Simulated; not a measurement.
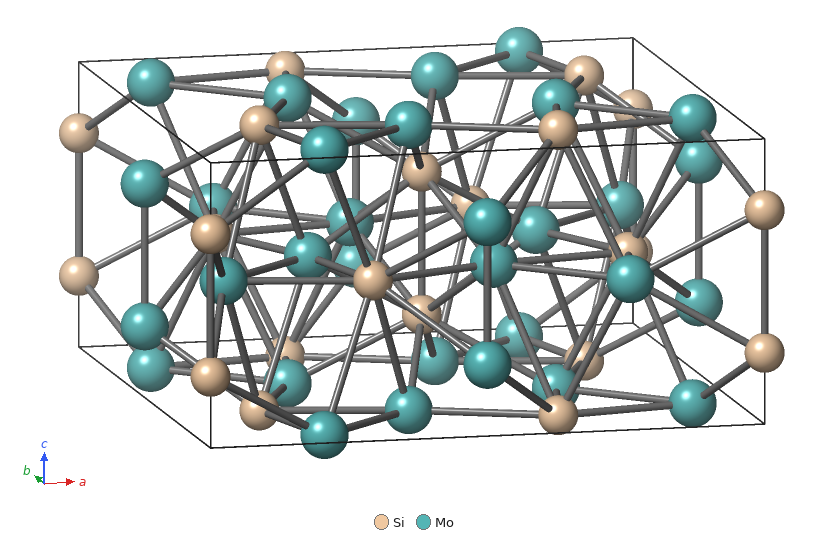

A ball-and-stick rendering, viewed slightly off an axis. Thin lines show the conventional unit cell, with boundary atoms drawn in all their periodic places.

- The structure is one of Si3Mo5.
- The space group is I4/mcm (No. 140); the lattice is body-centred tetragonal.
- The cell has 32 atoms, namely 12 Si, 20 Mo.
- Counting contacts within bonding distance, the coordination numbers are Si 10 and Mo 6 to 7 (mean 6.8). Not all metal-metal contacts are counted.

The structure comes from a structure as deposited in the Crystallography Open Database. The atoms were relaxed in a fixed cell with the program, DFT r2SCAN, scalar-relativistic, plane waves, PAW.

Cost: the r2SCAN relaxation behind this (16 atoms in its input) took 2.4 min of wall time on 4 threads of Intel Xeon at 2.7 GHz, with a peak memory of 2.3 GiB. The host was shared, and the program was a development build.
